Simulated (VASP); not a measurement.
System: cubic perovskite-type BaLiF₃, space group Pm-3m, 5 atoms in the cell.

```
Ba F Li
1.0
     3.98858    0.00000    0.00000
     0.00000    3.98858    0.00000
     0.00000    0.00000    3.98858
Ba F Li
1 3 1
Direct
  0.00000 0.00000 0.00000
  0.50000 0.00000 0.50000
  0.50000 0.50000 0.00000
  0.00000 0.50000 0.50000
  0.50000 0.50000 0.50000
```

Computed with VASP 6.6.1: r2SCAN, VASP PAW PBE potentials, release 64 (Ba_sv, F, Li_sv), no spin polarisation, no spin-orbit coupling, 8×8×8 k mesh, 520 eV cutoff.

What will the density of states look like?

There is a gap; over the k points computed it is 7.33 eV (direct to within 0.02 eV). Within the window shown, the tallest peak of the filled states lies 0.9 eV under the valence-band top, at about 9.6 states per eV and cell.

The PAW data sets were made with another functional. LDA, GGA and most meta-GGA functionals understate gaps. The cell comes from a database of computed structures, and whether it is the stable form of this composition wasn't checked.

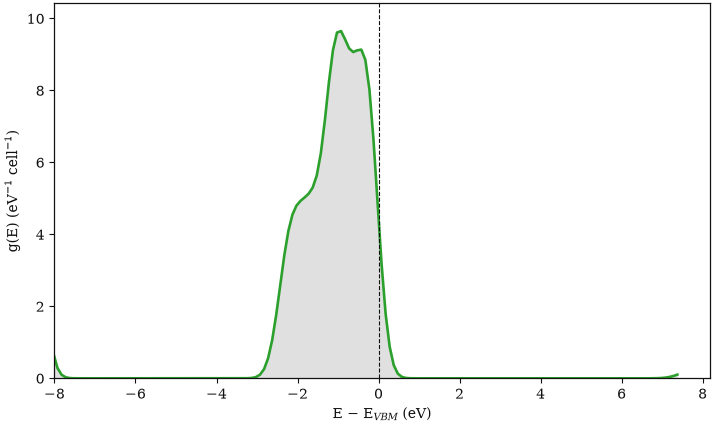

Density of states. Energies are counted from the top of the valence band. The DOS curve is built from the levels of the k mesh with Gaussians 0.55 eV wide, which also blur the band edges; ripples of that width can come from the mesh.

Run time: the r2SCAN band structure behind this (5 atoms in its input) took 2.7 min on 2 MPI ranks of Intel Xeon Platinum 8488C (Sapphire Rapids). Command: `mpirun -np 2 vasp_std > vasp.out`. The host was shared, so the time is rough.
